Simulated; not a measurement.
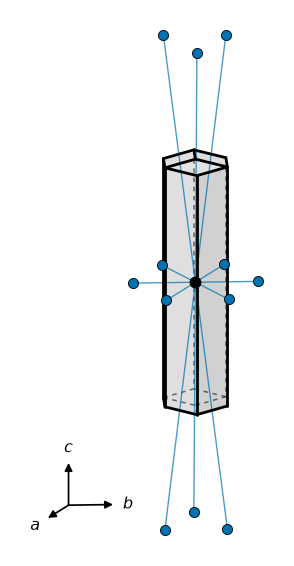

Crystal: C, the input geometry of an electronic-structure calculation (not necessarily at equilibrium). The Wigner–Seitz cell of the crystal's lattice, with lines to the lattice points that define its faces. Geometry calculated from the standardised cell; symmetry tolerance 0.002 Å.

a = 2.522 Å, b = 2.522 Å, c = 30.889 Å, α = 90.00°, β = 90.00°, γ = 120.00°; space group R-3m, No. 166, hexagonal axes.

What is the cell's combinatorial type?

Answer. A rhombic dodecahedron: 12 faces (12 with 4 edges), 24 edges, 14 vertices. Its volume is that of the primitive cell, 56.7 Å³.

Which lattice vectors do the faces bisect?

Answer.
| example | length (Å) | faces | edges of each | area (Å²) |
| --- | --- | --- | --- | --- |
| a | 2.52 | 6 | 4 | 14.8 |
| 2/3 a + 1/3 b + 1/3 c | 10.40 | 6 | 4 | 1.9 |

Cost: the run behind this (10 atoms in its input) needed 0.65 s (wall time) on 2 threads of Arm Neoverse V2, with a peak memory of 0.29 GiB. The host was shared, so the time is rough. The program was a development build.
